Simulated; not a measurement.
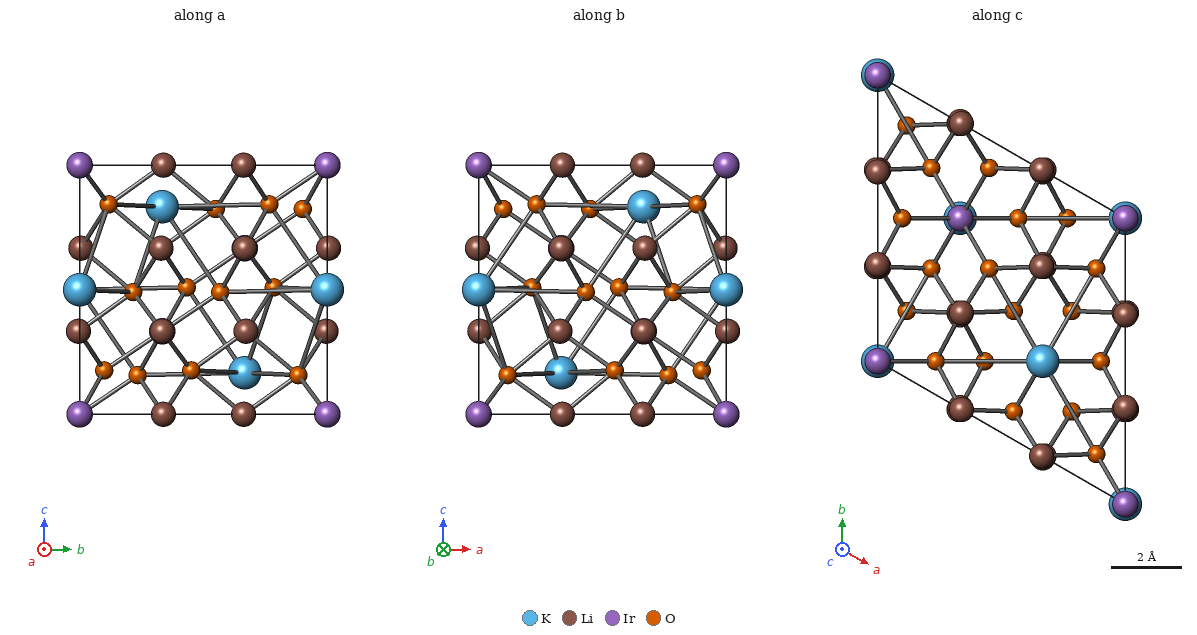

Drawn in the ball-and-stick manner and seen along the a axis, along the b axis and along the c axis. Atoms at the boundary of the conventional unit cell (the box) are drawn once for each face, edge or corner they touch.

Connected in the drawing: Ir–O up to 2.56 Å, K–O up to 3.50 Å, Li–O up to 2.46 Å (cut-off distances).

The composition is KLi₆IrO₆.

Question: What is Ir bonded to?

Answer: Six O in an octahedral arrangement at about 2.0 Å.

Question: What is Li bonded to?

Answer: Four O at about 2.0 Å.

Question: What is the topology of the bonding, in broad terms?

Answer: With all bonds counted the structure is a three-dimensional framework. Leaving out the bonds to K and Li, what remains is separate IrO6 groups.

Starting structure: a structure listed in the Materials Project. Earlier steps of the study may have refined or changed the cell and positions. A calculation with the program used it as input.

At this level of theory the cell isn't at rest (stretched, at -5 GPa), so its distances can differ from those at equilibrium, the more so the softer the solid.

Cost: the run behind this (14 atoms in its input) took 60 s (wall time) on one thread of Intel Xeon Platinum 8259CL (Skylake/Cascade Lake). Command: `dft run input.yaml --threads 1 --pin off --max-ram 2560MiB --backend cpu --events-out ev --progress --plain --runs-dir out`. The host was shared with other jobs. The program was a development build.
